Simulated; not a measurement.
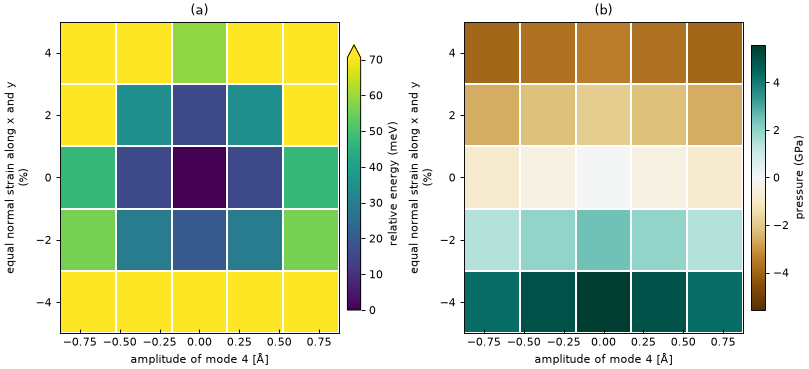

InSb (Pmm2, No. 25; 2 atoms in the cell). The energy is mapped over a normal mode and a strain (zone-centre modes of the 2-atom cell of this scan) (x along [1 0 0], y along [0 1 0], z along [0 0 1] of the conventional cell). Coordinates scanned: (1) amplitude of mode 4 (17 cm⁻¹), largest displacement in the unstrained cell; (2) equal normal strain along x and y. Nothing is relaxed (the pattern is fixed in fractional coordinates). Grid: 5 × 5 points; 15 points were computed and 10 follow by symmetry. Points are written as (first, second). Energies are in meV per cell, from the lowest grid point. Level of theory: DFT LDA, scalar-relativistic, plane waves, PAW. Settings: cutoff 420 eV, k-mesh 14×8×14 in the order of the run's cell vectors, gaussian smearing 0.15 eV, no spin polarisation.

Panel (a) is the energy; panel (b) is the computed pressure, in GPa.

The picture shows one coloured cell a grid point, one colour for all values above the top of the scale.

> How does the pressure vary over the map, and what is it at the lowest grid point?

It runs from −4.0 GPa at (−0.70 Å, 4 %) to 5.6 GPa at (0.00 Å, −4 %). At the lowest grid point, (0.00 Å, 0 %), it is 0.0 GPa.

PAW datasets: the set soft_1.

Timing: the run behind this (2 atoms in its input) took 10 min of wall time on 2 threads of Arm Neoverse N1. Command: `dft run input.yaml --threads 2 --pin off --max-ram 4096MiB --backend cpu --events-out ev --progress --plain --runs-dir out`. The host was shared with other jobs. The program was a development build.
